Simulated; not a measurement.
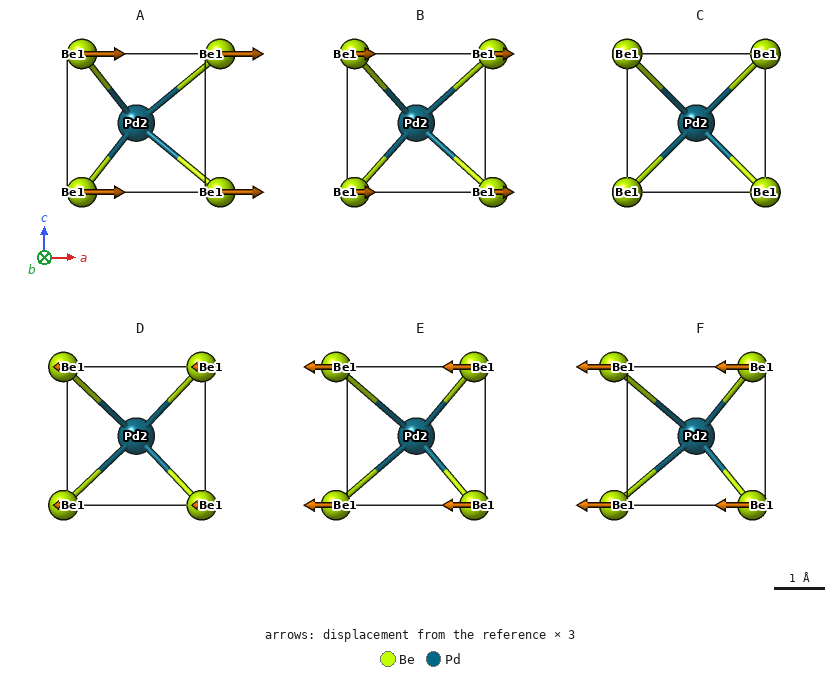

Frames of a one-coordinate scan of solid BePd (Pm-3m). A ball-and-stick model of the cell of the calculation, seen along the b axis. Orange arrows: displacements from the reference.

The calculation used DFT r2SCAN, scalar-relativistic, plane waves, PAW. (plane-wave cutoff 500 eV; k-point mesh 16 × 16 × 16; occupations gaussian; smearing width 0.15 eV; no spin polarisation). Energies (free energies at the smearing named) are counted from the cell as listed in its source, which wasn't relaxed.

Which coordinate changes from frame to frame?

Answer. The whole Be sublattice is shifted rigidly, towards the nearest copy of atom 1 (Be) at 2.813 Å, all else fixed. In the frames the displacement is −0.30 Å (A), −0.15 Å (B), 0.00 Å (C), 0.075 Å (D), 0.225 Å (E), 0.2625 Å (F). Their energies are 190.3 meV/cell, 47.6 meV/cell, 0.0 meV/cell, 11.9 meV/cell, 107.1 meV/cell, 145.7 meV/cell.

Time and hardware: 6 of the runs behind this (r2SCAN single point; inputs of 2 atoms) needed 7.8 to 16 s of wall time each (median 15 s), on one thread of Arm Neoverse V2 (where recorded). Some hosts were shared with other jobs. The program was a development build.
